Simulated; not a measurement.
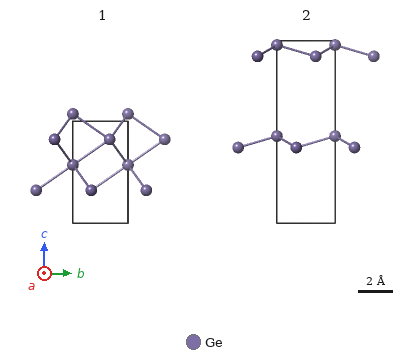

Two geometries of solid Ge (set up in P6_3mc), drawn at one scale. One is the start of a relaxation, the other its converged end. The picture is a ball-and-stick view of the cell of the calculation, seen along the a axis.

Method: DFT PBEsol, scalar-relativistic, plane waves, PAW. Set-up: plane-wave cutoff 420 eV; k-point mesh 12 × 12 × 4; occupations gaussian; smearing width 0.1 eV; no spin polarisation; cell and atoms relaxed; force threshold 0.005 eV/Å; at most 80 steps.

> Which one is relaxed?

Structure 1 is the relaxed one. The energy falls by 354 meV per atom in 18 accepted moves (19 points after the start). The largest force component goes from 0.17 to 0.00036 eV/Å. Pressure: −1.56 GPa at the start and −0.01 GPa at the end. At 1 point the geometry stayed and the basis and grid were re-selected for the new cell (energy shift of 1.1 meV per atom at most each time). The largest moves relative to the cell, 0.58 Å, are those of Ge atoms. The volume changes by −49.8 %, with a = b 4.050 → 3.837 Å (−5.3 %), c 10.993 → 6.150 Å (−44.1 %). Some distances before and after: Ge–Ge 5.347 → 2.696 Å, Ge–Ge 2.438 → 2.697 Å. New near contacts form, among them: Ge–Ge (5.35 → 2.70 Å). Bond angles that change, for instance: Ge–Ge–Ge 112.4° → 90.7°. The space group (tolerance 0.01 Å) goes from P6_3mc (No. 186) to P6_3/mmc (No. 194).

Time and hardware: a run of the PBEsol cell relaxation behind this (4 atoms in its input) took 3.7 min (wall time) on 2 threads of Intel Xeon Platinum 8488C (Sapphire Rapids), with a peak memory of 0.6 GiB. The command was `dft run input.yaml --threads 2 --pin off --max-ram 5120MiB --backend cpu --events-out ev --progress --plain --runs-dir out`. The host was shared, and the program was a development build.
